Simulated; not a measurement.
## SiC (charge +6): single-point calculation

The run: single-point calculation of SiC (P6₃mc, 4 atoms in the cell, total charge +6). Method and program: DFT, r2SCAN, plane waves, PAW, no spin polarisation.

The structure derives from an entry of the Crystallography Open Database. Some settings of this run were made unusual or wrong on purpose. Figures and captions count atoms from 1; the log counts them from 0 in places.

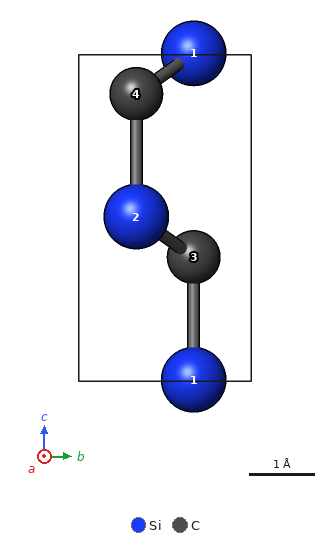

Figure 1. The structure (ball-and-stick view of the cell of the calculation, along the a axis; atoms are numbered from 1 in the order of the input). An atom can appear more than once, as a periodic image.

Input:
```yaml
crystal:
  lattice:
    - [3.075527879769, 0.0, 0.0]
    - [-1.537763939884, 2.663485273927, 0.0]
    - [0.0, 0.0, 5.0473895487]
  atoms:
    - { symbol: Si, position: [0.3333333333333, 0.6666666666667, 0.0045711878] }
    - { symbol: Si, position: [0.6666666666667, 0.3333333333333, 0.5045711878] }
    - { symbol: C, position: [0.3333333333333, 0.6666666666667, 0.3804288122] }
    - { symbol: C, position: [0.6666666666667, 0.3333333333333, 0.8804288122] }
basis:
  ecutwfc: 500
  ecutrho_ratio: 4
kpoints:
  mp_grid: { grid: [8, 8, 6] }
hamiltonian:
  xc: r2scan
scf:
  occupations: { method: gaussian, width: 0.05 }
  max_iter: 75
output:
  forces: true
  stress: true
total_charge: 6
```

Hardware: 4 threads of Arm Neoverse V2, 24 GiB of memory available, shared host.

Command:
```bash
dft run input.yaml --threads 4 --pin off --max-ram 7168MiB --backend cpu --events-out ev --progress --plain --runs-dir out
```

Output:
```
Engine: dft, aarch64-unknown-linux-gnu
Pseudopotentials: kind: paw
Pseudopotential: Si, paw, valence charge 4, recommended cutoff 500 eV (meta_gga), Si.paw
Pseudopotential: C, paw, valence charge 4, recommended cutoff 500 eV (meta_gga), C.paw
Functional definition: r2SCAN
  parameter k0 = 0.174
  parameter k1 = 0.065
  parameter a1 = 4.9479
  exchange = r2scan_x(k0 = k0, k1 = k1, a1 = a1)
  correlation = r2scan_c
Crystal: 4 atoms, lattice volume = 41.346 Å³
Basis set: ecut = 500 eV, 1099 PW (Γ), exchange–correlation on 96×96×160 points (64 copies of the dense FFT grid, shifted against one another)
Bands: 9, of which v1, the nominal top of the filled ones, is band 5 counted from 1 (4 counted from 0)
Symmetry: 12 space group operations
Space group: P63mc (ITA 186), of the structure as read, at distance tolerance 3.5e-5 Å
k-points: 40 of 384 (time reversal used)
Non-local potential: Si, projectors of the file, l = 0: 2, l = 1: 2, l = 2: 2
Non-local potential: C, projectors of the file, l = 0: 2, l = 1: 2, l = 2: 1
PAW form: soft (Blöchl's): semilocal exchange-correlation on the pseudo side does not see the compensation charge
PAW frozen core: Si, regenerated for the run's functional (the file was generated under x = pbe(κ = 0.804, μ = 0.2195149727645171), c = pbe(β = 0.06672455060314922))
PAW frozen core: C, regenerated for the run's functional (the file was generated under x = pbe(κ = 0.804, μ = 0.2195149727645171), c = pbe(β = 0.06672455060314922))
PAW one-centre angular grid: Si, 302 points (default); XC on 160 Gauss nodes
PAW one-centre angular grid: C, 302 points (default); XC on 239 of its mesh's 2573 points in the sphere
Initial density: superposition of atomic densities (neutral atoms scaled as one to the charged cell's electrons: chi_scale 0, normalization atom), corrected by the library's trained network
Initial wavefunctions: pseudopotential atomic-orbital guess
Functional: x = r2scan, c = r2scan; τ floored in thin density (d = 2e-4 eV/Å³)
SCF iter   1: F=—  HF=-1825.201272 eV  |F-HF|=—  |Δ(HF+E_count)|=         —  Δρ=8.69e-2  dr2=3.43e0  dr2_τ=6.17e-2  ethr=1.77e-3  ⟨swp⟩=5.5  Hψ=2701  notcnv=0
preconditioner: auto → none  [metal: Δε(μ)=0.029 eV  Ē_g=8.157 eV  σ=0.050 eV  W_gap=0.30  n_scr=2 (ndim 8)  ℏωp=18.3 eV  f_vac=0.000  D(μ)=4.64/eV (n_scr^D=66)  sad-step TF]
SCF iter   2: F=—  HF=-1824.844539 eV  |F-HF|=—  |Δ(HF+E_count)|=   3.57e-1  Δρ=3.71e-2  dr2=6.71e-1  dr2_τ=2.00e-2  ethr=1.77e-3  ⟨swp⟩=3.0  Hψ=1130  notcnv=0  defer=13
SCF iter   3: F=—  HF=-1824.915926 eV  |F-HF|=—  |Δ(HF+E_count)|=   7.14e-2  Δρ=5.20e-3  dr2=1.38e-2  dr2_τ=5.25e-4  ethr=1.77e-3  ⟨swp⟩=3.0  Hψ=817  notcnv=0  defer=13
SCF iter   4: F=—  HF=-1824.920904 eV  |F-HF|=—  |Δ(HF+E_count)|=   4.98e-3  Δρ=1.41e-3  dr2=8.13e-4  dr2_τ=5.87e-5  ethr=1.38e-4  ⟨swp⟩=2.6  Hψ=660  notcnv=0  defer=13
SCF iter   5: F=—  HF=-1824.920682 eV  |F-HF|=—  |Δ(HF+E_count)|=   2.23e-4  Δρ=3.02e-4  dr2=3.94e-5  dr2_τ=1.39e-6  ethr=8.13e-6  ⟨swp⟩=2.3  Hψ=495  notcnv=0  defer=13
SCF iter   6: F=—  HF=-1824.920672 eV  |F-HF|=—  |Δ(HF+E_count)|=   9.08e-6  Δρ=7.19e-5  dr2=2.29e-6  dr2_τ=1.08e-7  ethr=3.94e-7  ⟨swp⟩=2.2  Hψ=506  notcnv=0  defer=13
SCF iter   7: F=-1824.920672 eV  HF=-1824.920672 eV  |F-HF|=1.05e-9  |Δ(HF+E_count)|=   5.60e-7  Δρ=3.40e-6  dr2=4.22e-9  dr2_τ=1.30e-10  ethr=1.00e-9  ⟨swp⟩=3.5  Hψ=1489  notcnv=0
SCF 1 converged in 7 iterations: F = -1824.920672 eV  dr2 = 4.22e-9
  greatest PAW one-centre occupation: 0.713 electrons in one spin orbital (limit 2), on the C atom at site 3 (counted from 0), in its partial waves of l = 0
```

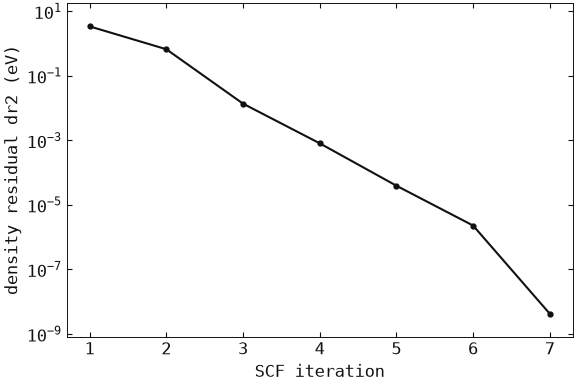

Figure 2. Convergence of the self-consistent field: density residual dr2 against the SCF iteration. The residual falls at every step.

```
SCF converged after 7 iterations
Free energy (F): -1824.920672 eV
Harris-Foulkes:  -1824.920672 eV  (|F-HF|=1.05e-9)
Internal energy: -1824.915675 eV  (E = F + TS)
E sigma→0 (E₀):  -1824.918173 eV
Entropy (-TS):   -0.004997 eV (-1.249 meV/atom)
Fermi energy:    5.474876 eV
--- Per-component energies (eV) ---
  E_band       = 4.538282
  E_kinetic    = 155.268062
  E_local      = -161.791746  (includes V_loc(G=0)·N_el)
  E_nonlocal   = 78.523737
  E_hartree    = 36.995315
  E_xc         = -132.645156
  E_vxc        = -139.243637  (∫ρ·V_xc dr)
  E_paw        = -1232.148763  (= ΣΔE_a)
  E_vpaw       = -9.032329  (= ΣTr[D̂ρ^β])
  E_aug_tail   = 0.000008  (compensation charges beyond the density's cutoff)
  E_vtau       = 6.823005  (kinetic-family band-sum trace: ∫τ·v_τ [+ j·A + Jᵃ·Aᵃ] dr)
  E_ewald      = -568.914719
  E_core_change = -0.202413  (= ΣΔE_core)
  E_smearing   = -0.004997  (= −TS)
  E_closure    = -0.000000  (closes the sum)
  E_deformation_potential = 108.534670  (in the stress; not in F)
  Σ components = -1824.920672   (vs F -1824.920672, Δ=0.00e0)
--- Forces (eV/Å), atoms counted from 1 ---
  atom   1  Si     0.00000000     0.00000000     0.20757645
  atom   2  Si    -0.00000000    -0.00000000     0.20757645
  atom   3  C      0.00000000     0.00000000    -0.20752059
  atom   4  C      0.00000000    -0.00000000    -0.20752059
  max |Σ_I F_I| component: 1.12e-4 eV/Å
--- Stress (GPa, compression-positive) ---
      149.152548      -0.000000      -0.000000
       -0.000000     149.152548       0.000000
       -0.000000       0.000000     147.770642
  P = ⅓ Tr σ = 148.6919 GPa (1486.919 kbar)
```

What the run reported:

| quantity | value |
| --- | --- |
| outcome | converged |
| space group (tolerance 0.01 Å) | P6₃mc (186) |
| electrons treated | 10 |
| free energy | −1824.9207 eV |
| Fermi energy | 5.475 eV |
| pressure | 148.69 GPa |
| largest force (length of the vector) | 0.208 eV/Å |
| wall time | 1.1 s (CPU time 3.8 s) |
| peak memory | 0.41 GiB |

What went wrong:

A setting was made wrong on purpose: a charge that the system can't hold (`total_charge`). So large a charge makes the cell unphysical, and its energy depends on the uniform background. The run converged all the same; its numbers are those of the faulty input and shouldn't be used. The cell is charged and computed with a neutralising background, so its energy and pressure depend on the cell and aren't those of a real crystal.
